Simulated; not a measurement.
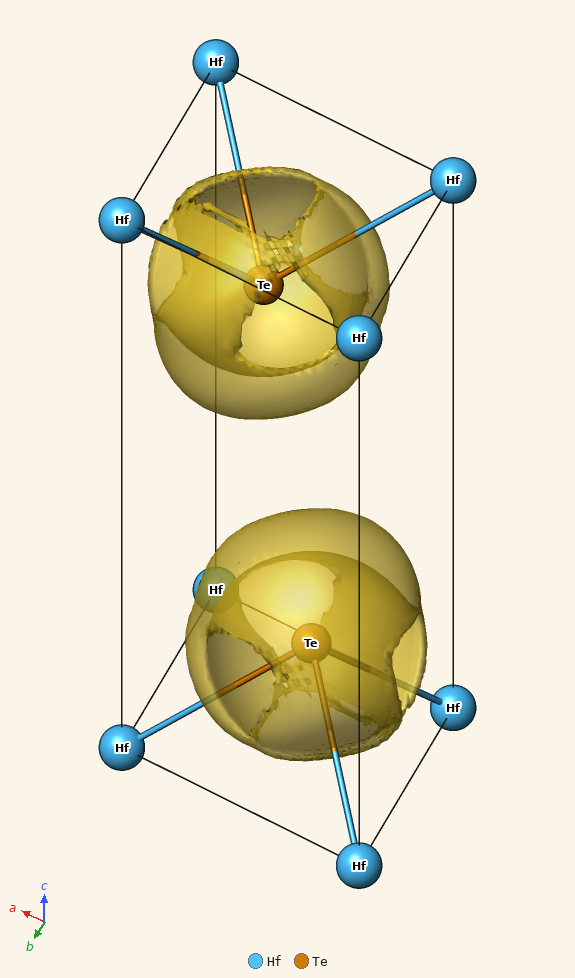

*HfTe2. Isosurface of the ELF at 0.65 (yellow), seen at an oblique angle. Only the valence region is drawn (cores and ρ < 0.01 e/Å³ removed). Sticks mark near contacts.*

Space group P-3m1; a structure from a database of computed crystals, not necessarily the ambient phase.

Level of theory: Kohn-Sham DFT of a periodic cell, PBE, built-in PAW.

Core electrons are frozen (PAW), and the valence fields are smoothed inside the atomic spheres.

```
Hf Te
1.0
     3.99240    0.00000    0.00000
    -1.99620    3.45752    0.00000
     0.00000    0.00000    7.03236
Hf Te
1 2
Direct
  0.00000 0.00000 0.00000
  0.66667 0.33333 0.75270
  0.33333 0.66667 0.24730
```

Where are the electrons localised?

At this value the surface marks out two regions wrapped around Te (the valence shell of each), counted in one cell of 3 atoms. Any copies at cell faces, edges or corners count once. Along the contacts the grid gives the following. Hf–Te (2.89 Å): the ELF peaks at about 0.70 in the valence shell of Te, 1.3 Å from its nucleus, and is about 0.60 at the midpoint.

Metal or insulator at this level of theory?

It is gapless in this calculation (a metal or semimetal).

The PBE single point behind this (3 atoms in its input) took 2.4 s of wall time on 2 threads of Arm Neoverse V1, with a peak memory of 0.4 GiB. The command was `dft run input.yaml --threads 2 --pin off --max-ram 5120MiB --backend cpu --events-out ev --progress --plain --runs-dir out`. The host was shared, and the program was a development build.
